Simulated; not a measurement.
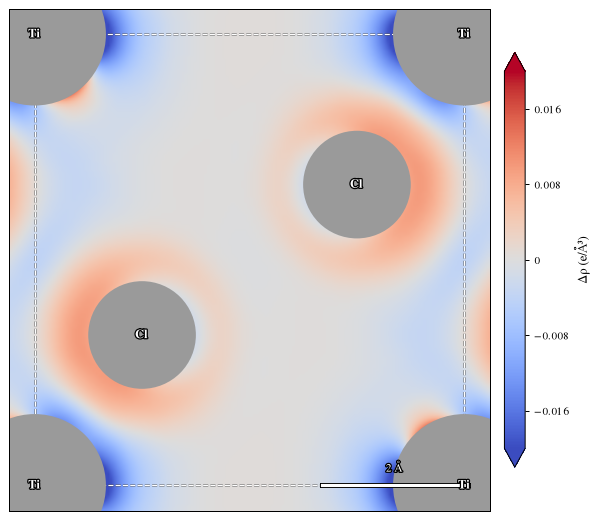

TiCl2: difference of two self-consistent densities at the same geometry, ρ(r2SCAN) − ρ(PBE), on the (110) plane of the conventional cell. Grey discs cover the cores, where the PAW densities can't be compared. Cores are masked to 1.0 Å (Ti) and 0.7 Å (Cl).

Space group P-3m1. It comes out metallic at this level (no spin, no Hubbard term), which in such compounds can be an artefact.

Both runs: unnamed code, scalar-relativistic, plane waves and PAW, same cutoff, k-points and PAW files (made with PBE).

```xyz
3
Lattice="3.5610 0.0000 0.0000 -1.7805 3.0839 0.0000 0.0000 0.0000 5.8750" Properties=species:S:1:pos:R:3 pbc="T T T"
Ti    0.0000    0.0000    0.0000
Cl    0.0000    2.0560    1.4688
Cl    1.7805    1.0280    4.4062
```

What differs between the two levels of theory?

Answer. Against PBE, and outside the masked cores, the largest gain lies at the edge of the masked core of Cl, and the largest loss, 0.016 e/Å³, lies 1.1 Å from a titanium nucleus.
Bader charges are Ti +1.50 and Cl −0.75 e with PBE and Ti +1.58 and Cl −0.79 e with r2SCAN.
At this volume the pressure is −3 GPa with PBE and −5 GPa with r2SCAN.

Run times: of two timed runs behind this (inputs of 3 atoms), the shorter took 25 s of wall time and the longer 29 s, on one thread of Arm Neoverse V1. Launch command: `dft run input.yaml --threads 1 --pin off --max-ram 2560MiB --backend cpu --events-out ev --progress --plain --runs-dir out`. The hosts were shared, so the times are rough. The program was a development build.
